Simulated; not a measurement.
## Electronic structure of ZrPbO3 in real space

Input file:

```
crystal:
  lattice:
    - [-4.1595502795, 0.0, -4.1595502795]
    - [0.0, -4.1595502795, -4.1595502795]
    - [-4.1595502795, -4.1595502795, 0.0]
  atoms:
    - { symbol: Zr, position: [0.0, 0.0, 0.0] }
    - { symbol: Zr, position: [0.5, 0.5, 0.5] }
    - { symbol: Pb, position: [0.25, 0.25, 0.25] }
    - { symbol: Pb, position: [0.75, 0.75, 0.75] }
    - { symbol: O, position: [0.25, 0.75, 0.25] }
    - { symbol: O, position: [0.75, 0.25, 0.75] }
    - { symbol: O, position: [0.75, 0.75, 0.25] }
    - { symbol: O, position: [0.25, 0.25, 0.75] }
    - { symbol: O, position: [0.75, 0.25, 0.25] }
    - { symbol: O, position: [0.25, 0.75, 0.75] }
basis:
  ecutwfc: 500
kpoints:
  mp_grid: { grid: [6, 6, 6] }
hamiltonian:
  xc: r2scan
scf:
  occupations: { method: gaussian, width: 0.05 }
output:
  forces: true
  stress: true
  eigenvalues: true
  write_density: true
  write_potential: true
  elf: true
  volumetric_format: npy
```

Run with:

```sh
dft run input.yaml --threads 2 --pin off --max-ram 5120MiB --backend cpu --events-out ev --progress --plain --runs-dir out
```

Space group Pm-3m; a cell that goes back to a database of computed crystals (as listed there, or changed since), not necessarily the ambient phase.

Level of theory: DFT r2SCAN, scalar-relativistic, plane waves, PAW.

Core electrons are frozen (PAW), and the valence fields are smoothed inside the atomic spheres.

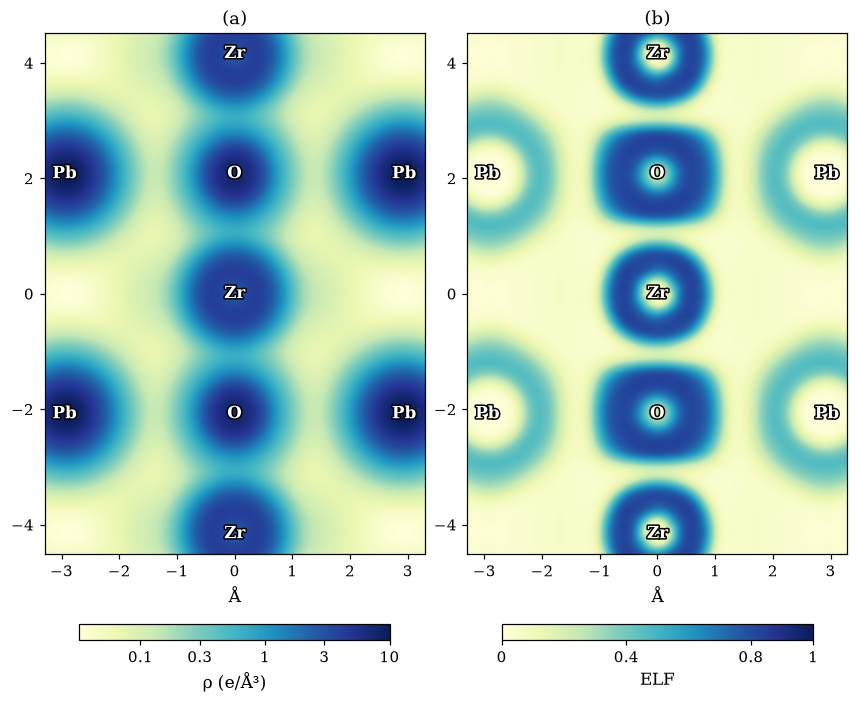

Figure 1. (a) valence pseudo-density; (b) electron localisation function on the (11̄0) plane of the calculation cell.

Read the bonding off the picture.

Answer. Atoms in the plane: Zr, Pb and O.
Zr–O (2.08 Å): ρ at the midpoint is about 0.7 e/Å³; the ELF peaks at about 0.85 in the valence shell of O, 0.6 Å from its nucleus, and drops to about 0.20 between the two atoms: no localised pair shows between them.
Pb–O (2.94 Å): the density is about 0.14 e/Å³ at the midpoint; the ELF is about 0.10 at the midpoint: no shared electron pair shows on this line.
Between the atoms the lowest density in this plane is 0.03 e/Å³.
The features right at Zr lie inside the PAW spheres, where the map follows smoothed inner orbitals and isn't to be read closely.

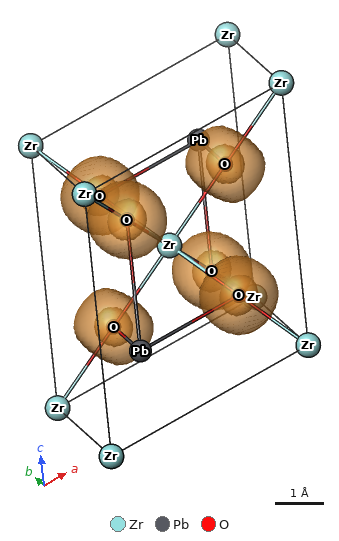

Figure 2. Isosurface of the electron localisation function at 0.75 (orange), seen slightly off an axis. Only the valence region is drawn (cores and ρ < 0.01 e/Å³ removed). Sticks mark near contacts.

Describe the localisation domains.

Answer. The surface consists of six regions wrapped around O (the valence shell of each), counted in one cell of 10 atoms. Regions shared between cells count once.

Metal or insulator at this level of theory?

Answer. It is gapped, with a Kohn–Sham gap of 2.9 eV at the computed k-points, an upper bound to the gap of this method.

Run time: the r2SCAN single point behind this (10 atoms in its input) took 12 s (wall time) on 2 threads of virtual AMD Turin (Zen 5), with a peak memory of 0.91 GiB. The host was shared, so the time is rough. The program was a development build.
